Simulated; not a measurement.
Consider MgNi3C.

Input file:

```
crystal:
  lattice:
    - [3.780061674, 0.0, 0.0]
    - [0.0, 3.780061674, 0.0]
    - [0.0, 0.0, 3.780061674]
  atoms:
    - { symbol: Mg, position: [0.0, 0.0, 0.0] }
    - { symbol: Ni, position: [0.0, 0.5, 0.5] }
    - { symbol: Ni, position: [0.5, 0.0, 0.5] }
    - { symbol: Ni, position: [0.5, 0.5, 0.0] }
    - { symbol: C, position: [0.5, 0.5, 0.5] }
basis:
  ecutwfc: 420
kpoints:
  mp_grid: { grid: [10, 10, 10] }
hamiltonian:
  xc: pbe
scf:
  occupations: { method: gaussian, width: 0.1 }
output:
  forces: true
  stress: true
  eigenvalues: true
  write_density: true
  write_potential: true
  elf: true
  volumetric_format: npy
```

Run with:

```sh
dft run input.yaml --threads 1 --pin off --max-ram 2560MiB --backend cpu --events-out ev --progress --plain --runs-dir out
```

Below, planes, directions and counts refer to the conventional cell (a = 3.78 Å, b = 3.78 Å, c = 3.78 Å, α = 90.00°, β = 90.00°, γ = 90.00°).

Space group Pm-3m; changed on purpose from its base cell (volume × 0.97); computed pressure about 6 GPa in this cell; computed without spin polarisation.

The calculation used an electronic-structure code, DFT PBE, scalar-relativistic, plane waves, PAW.

> Predict the valence pseudo-density and electron localisation function between the atoms.

Ni–C (1.89 Å): ρ is about 0.82 e/Å³ halfway; the ELF peaks at about 0.75 in the valence shell of C, 0.6 Å from its nucleus, and is about 0.35 at the midpoint.
Mg–Ni (2.67 Å): ρ at the midpoint is about 0.18 e/Å³, with its minimum of 0.15 e/Å³ about 1.1 Å from Mg; the ELF is about 0.30 at the midpoint; no localised pair shows between them.

> Metal or insulator at this level of theory?

It has no gap at the Fermi level at this level of theory.

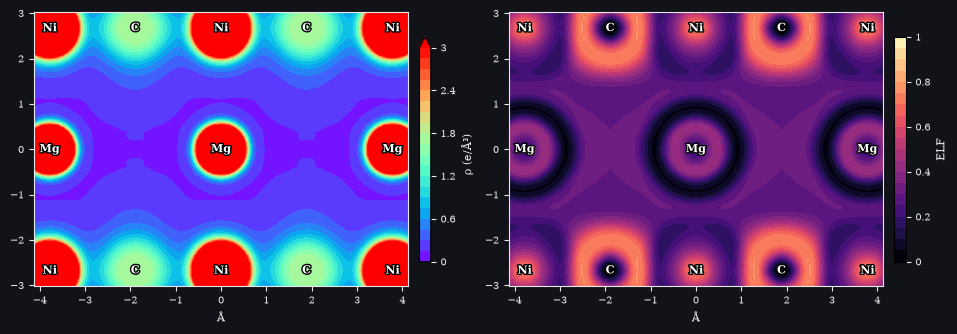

Computed valence pseudo-density and electron localisation function on the (011) plane of the conventional cell, in this order. 

Core electrons are frozen (PAW), and the valence fields are smoothed inside the atomic spheres.

Time and hardware: a run of the PBE single point behind this (5 atoms in its input) needed 9.1 s on one thread of Arm Neoverse V1. The host was shared with other jobs. The program was a development build.
